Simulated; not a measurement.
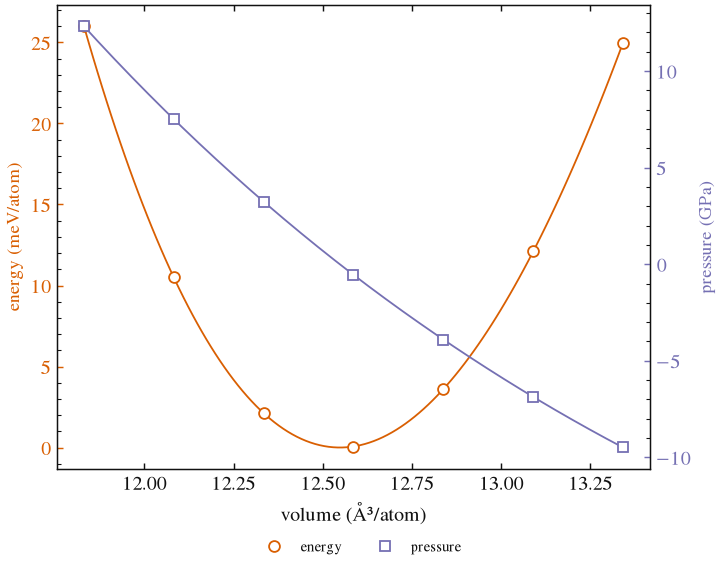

Energy and pressure against volume for SnO₂, space group Pnnm (No. 58).

A third-order Birch–Murnaghan fit gives V0 = 12.55 Å³/atom, B0 = 181 GPa and B′ = 5.0. The energy is 25.99 meV/atom at volume 11.83 Å³/atom and 24.98 meV/atom at 13.34 Å³/atom; the lowest computed point is at volume 12.59 Å³/atom (0.06 meV/atom). The pressure falls from 12.32 GPa at volume 11.83 Å³/atom to −9.49 GPa at 13.34 Å³/atom, and changes sign near 12.55 Å³/atom.

How it was computed, with an electronic-structure code: plane-wave DFT, no spin polarisation; energies at scaled volumes of the given cell, shape and fractions fixed, counted from the fit's minimum, third-order Birch-Murnaghan fit. Level: PBE.

- k mesh: 6×6×8
- occupations: Fermi–Dirac
- smearing width: 0.05 eV
- potentials: built-in PAW
- wave cutoff: 420 eV
- density cutoff: 1680 eV

Structure:
```cif
data_structure
_symmetry_space_group_name_H-M 'P 1'
_symmetry_Int_Tables_number 1
_cell_length_a 4.7880
_cell_length_b 4.8666
_cell_length_c 3.2409
_cell_angle_alpha 90.000
_cell_angle_beta 90.000
_cell_angle_gamma 90.000
_cell_volume 75.52
loop_
_atom_site_label
_atom_site_type_symbol
_atom_site_fract_x
_atom_site_fract_y
_atom_site_fract_z
_atom_site_occupancy
Sn1 Sn 0.00000 0.00000 0.00000 1
Sn2 Sn 0.50000 0.50000 0.50000 1
O1 O 0.70815 0.67896 0.00000 1
O2 O 0.20814 0.82104 0.50000 1
O3 O 0.79185 0.17896 0.50000 1
O4 O 0.29185 0.32104 0.00000 1
```

Caveats: the atomic fractions, and in a volume scan the shape, are frozen while scaling, which makes layered, chain and framework solids too stiff.

Time and hardware: the PBE equation of state behind this (6 atoms in its input) took 45 s of wall time on 2 threads of Arm Neoverse V1. The host was shared, so the time is rough. The program was a development build.
